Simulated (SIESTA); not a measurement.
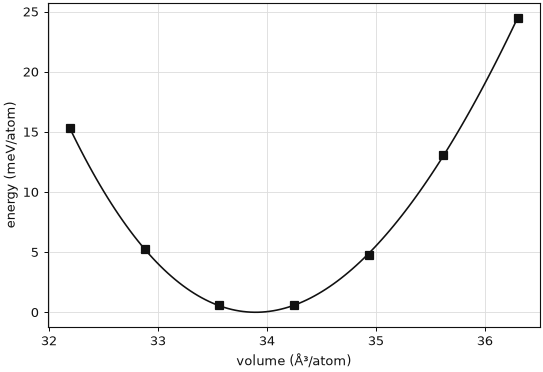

The picture above shows the energy against volume for Bi₂Te₂Se, space group R-3m (No. 166).

Starting cell:
```cif
data_structure
_symmetry_space_group_name_H-M 'P 1'
_symmetry_Int_Tables_number 1
_cell_length_a 10.8757
_cell_length_b 10.8757
_cell_length_c 10.8757
_cell_angle_alpha 22.922
_cell_angle_beta 22.922
_cell_angle_gamma 22.922
_cell_volume 171.24
loop_
_atom_site_label
_atom_site_type_symbol
_atom_site_fract_x
_atom_site_fract_y
_atom_site_fract_z
_atom_site_occupancy
Bi1 Bi 0.39172 0.39172 0.39172 1
Bi2 Bi 0.60828 0.60828 0.60828 1
Te1 Te 0.78040 0.78040 0.78040 1
Te2 Te 0.21960 0.21960 0.21960 1
Se1 Se 0.00000 0.00000 0.00000 1
```

Calculation (SIESTA 5.4.2): DFT in numerical atomic orbitals with pseudopotentials, no spin polarisation; energies at scaled volumes of the given cell, shape and fractions fixed, counted from the fit's minimum, third-order Birch-Murnaghan fit. Level: PBEsol.

k mesh 5×5×5; occupations Fermi–Dirac; smearing width 0.05 eV; potentials PseudoDojo 0.4 standard, converted to PSML, two zetas on semicore shells; program settings basis DZP, mesh cutoff 500 Ry.

This calculation gives: equilibrium volume 33.90 Å³/atom and bulk modulus 52.1 GPa.

Now the level changes from PBEsol to LDA. What happens?

The equilibrium volume falls from 33.90 to 33.13 Å³/atom (−2.3 %) and the bulk modulus rises from 52.1 to 54.9 GPa (+5.4 %).

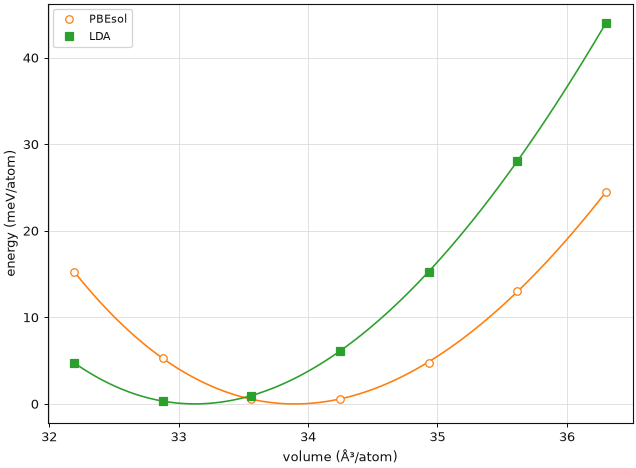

The two results together.

For both, limits of the calculation: mulliken charges of long orbitals; spin-orbit coupling left out, heavy elements; the atomic fractions, and in a volume scan the shape, are frozen while scaling, which makes layered, chain and framework solids too stiff.

V0 and the bulk modulus come from third-order Birch–Murnaghan fits.

Wall time of the runs with 5 atoms in the input, where recorded: LDA single point (6 runs), 4.1 to 4.5 min each; PBEsol single point (7 runs), 5.7 to 6.2 min each; LDA equation of state, 30 min; PBEsol equation of state, 42 min. They ran on one thread of Arm Neoverse V1 or Arm Neoverse V2. This isn't a like-for-like benchmark. The hosts were shared with other jobs.
